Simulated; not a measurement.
System: EuZn2Si2.

```
Eu Si Zn
1.0
     4.24284    0.00000    0.00000
     0.00000    4.24284    0.00000
     0.00000    0.00000   10.22458
Eu Si Zn
2 4 4
Direct
  0.00000 0.00000 0.00000
  0.50000 0.50000 0.50000
  0.00000 0.00000 0.61564
  0.50000 0.50000 0.11564
  0.00000 0.00000 0.38436
  0.50000 0.50000 0.88436
  0.50000 0.00000 0.25000
  0.00000 0.50000 0.75000
  0.00000 0.50000 0.25000
  0.50000 0.00000 0.75000
```

Space group I4/mmm; a structure from a database of computed crystals, not necessarily the ambient phase; no Hubbard U on the f states and no spin–orbit coupling; spin-polarised.

All numbers below come from an electronic-structure code, DFT PBE, scalar-relativistic, plane waves, PAW.

**What can the converged valence pseudo-density, electron localisation function and spin density tell about the bonding?**

Si–Si (2.36 Å): the density is about 0.5 e/Å³ at the midpoint; the ELF peaks at about 0.85 between the atoms.
Zn–Si (2.53 Å): ρ is about 0.34 e/Å³ halfway; the ELF peaks at about 0.80 in the valence shell of Si, 0.9 Å from its nucleus, and is about 0.55 at the midpoint.
Eu–Zn (3.32 Å): the density is about 0.1 e/Å³ at the midpoint; the ELF is about 0.10 at the midpoint: no localised pair shows between them.
The spin density sits on Eu: +6.7 μB (×2) in one cell of 10 atoms: parallel moments, as they must be, since the calculation's own cell holds one magnetic site. The cell of the calculation (5 atoms) carries 6.9 μB of net spin moment.

**Metal or insulator at this level of theory?**

It has no gap at the Fermi level in this calculation.

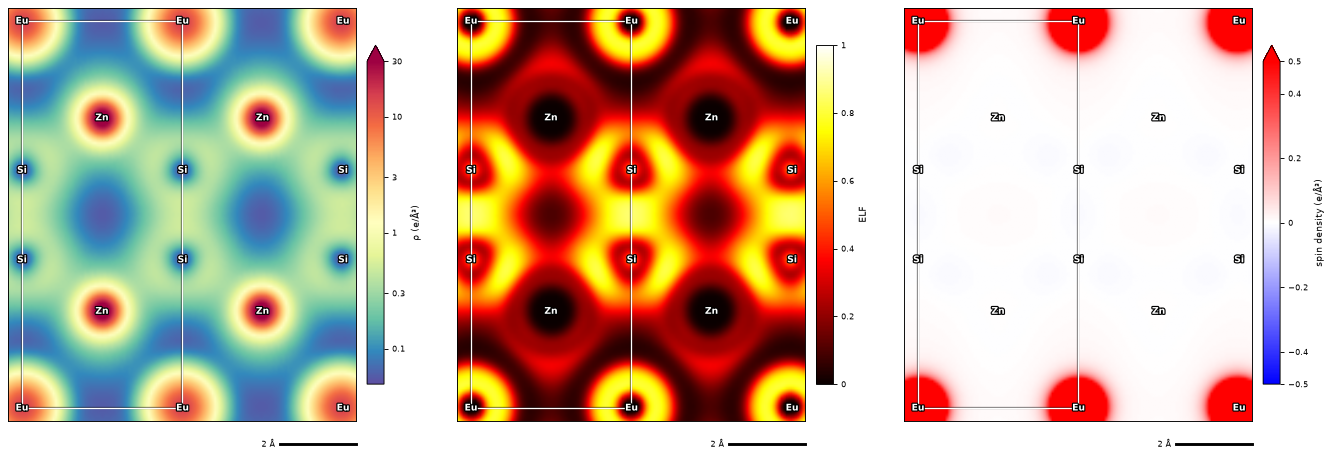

Computed valence pseudo-density, electron localisation function and spin density on the (100) plane of the conventional cell, in this order. 

Core electrons are frozen (PAW), and the valence fields are smoothed inside the atomic spheres.

Run time: the PBE cell relaxation behind this (5 atoms in its input) needed 26 s on 8 threads of Arm Neoverse V2, with a peak memory of 0.9 GiB. The command was `dft run input.yaml --threads 8 --pin off --max-ram 14336MiB --backend cpu --events-out ev --progress --plain --runs-dir out`. The host was shared with other jobs. The program was a development build.
